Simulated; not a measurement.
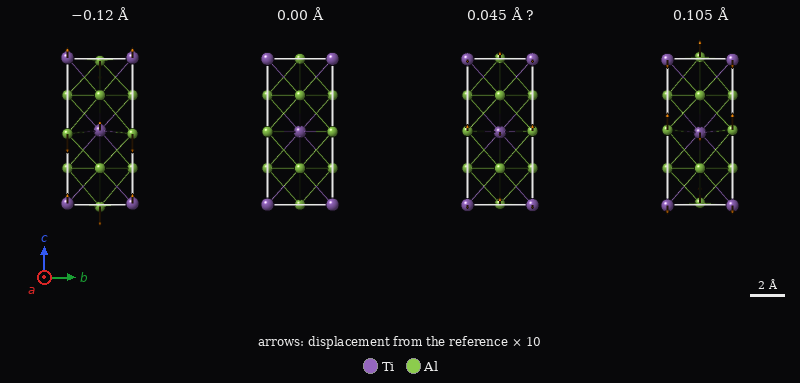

Energy scan for solid TiAl₃ (I4/mmm), in which a normal mode at the zone centre is frozen in with the cell fixed, the amplitude being the largest displacement of an atom. The picture is a ball-and-stick view of the conventional cell (2 times the calculation's cell), seen along the a axis. Orange arrows: displacements from the reference. Lengths and directions refer to the drawn axes.

The calculation used DFT PBE, scalar-relativistic, plane waves, PAW. Set-up: plane-wave cutoff 420 eV; k-point mesh 18 × 18 × 18; occupations gaussian; smearing width 0.15 eV; no spin polarisation. Energies (free energies at the smearing named) are counted from the relaxed crystal.

| largest displacement (Å) | E − E(ref) (meV/cell) |
| --- | --- |
| −0.120 | 42.0 |
| −0.060 | 10.4 |
| 0.000 | 0.0 |
| 0.015 | 0.7 |
| 0.030 | 2.6 |
| 0.045 | ? |
| 0.075 | 16.3 |
| 0.090 | 23.5 |
| 0.105 | 32.1 |

Q: Estimate the missing energy from the other rows, and compare with the calculation.

A: A straight line between the two neighbours gives 7.2 meV/cell. A cubic through the four nearest rows (0.015, 0.030, 0.075, 0.090) gives, with Lagrange weights, (−0.3000)(0.7) + (1.0000)(2.6) + (0.5000)(16.3) + (−0.2000)(23.5) = 5.8 meV/cell. The calculation gives 5.9 meV/cell, so the cubic is 0.1 meV/cell too low and the straight line 1.3 meV/cell too high, as the curve bends upwards here.

The whole profile:

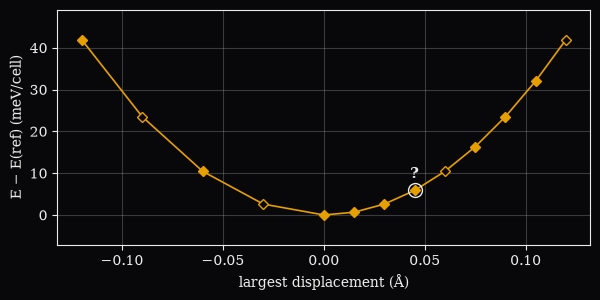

Wall-clock times, where recorded: PBE single point (9 runs, 4 atoms), 29 to 57 s each on 1 to 2 threads; PBE phonon run, 4 min on 2 threads. They ran on Arm Neoverse V1 or Intel Xeon at 2.5 GHz (Skylake/Cascade Lake). Launch command of the longest: `dft run input.yaml --threads 2 --pin off --max-ram 5120MiB --backend cpu --events-out ev --progress --plain --runs-dir out`. The times give a sense of scale, and aren't a controlled comparison. The hosts were shared with other jobs. The program was a development build.
